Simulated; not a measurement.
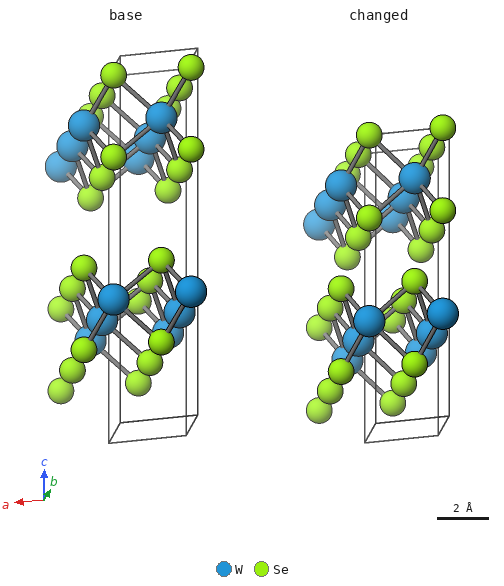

Left: crystalline WSe₂ (set up in P6_3/mmc). Right: the same structure after one change, at the same scale. The picture is a ball-and-stick view of the cell of the calculation, repeated 2 × 3 × 1 with one cell outlined, seen from a free direction.

All numbers below come from DFT PBE, scalar-relativistic, plane waves, PAW. Set-up: plane-wave cutoff 420 eV; occupations gaussian; smearing width 0.02 eV; no spin polarisation. The k-mesh is chosen for each cell (12×12×2, 12×12×4).

The crystal is put under a hydrostatic pressure of 20 GPa. Cell and atoms are relaxed at that pressure.

Q: What does the change do?

A: Cell: a = b 3.321 → 3.154 Å (−5.0 %), c 15.044 → 11.859 Å (−21.2 %). Volume −28.9 %. The largest moves relative to the cell, 0.38 Å, are those of Se atoms. W stays in place. Near-neighbour distances before and after: Se–W 2.548 → 2.490 Å. The space group stays P6_3/mmc (No. 194). Energy change: +215 meV per atom. (The two runs use different k-meshes.) Pressure: 0.0 GPa before, 20.0 GPa after. The gap on the k-mesh goes from 1.46 to 0.38 eV.

Limits of the set-up: without a dispersion correction the spacing of layers or molecules that only dispersion holds together is unreliable.

Cost: of two of the runs behind this (inputs of 6 atoms), the shorter needed 20 s of wall time and the longer 2 min, on 1 to 2 threads of Arm Neoverse V1. Of these: PBE cell relaxation, 20 s on 2 threads. Launch command of the longer: `dft run input.yaml --threads 1 --pin off --max-ram 2560MiB --backend cpu --events-out ev --progress --plain --runs-dir out`. The hosts were shared, and the program was a development build.
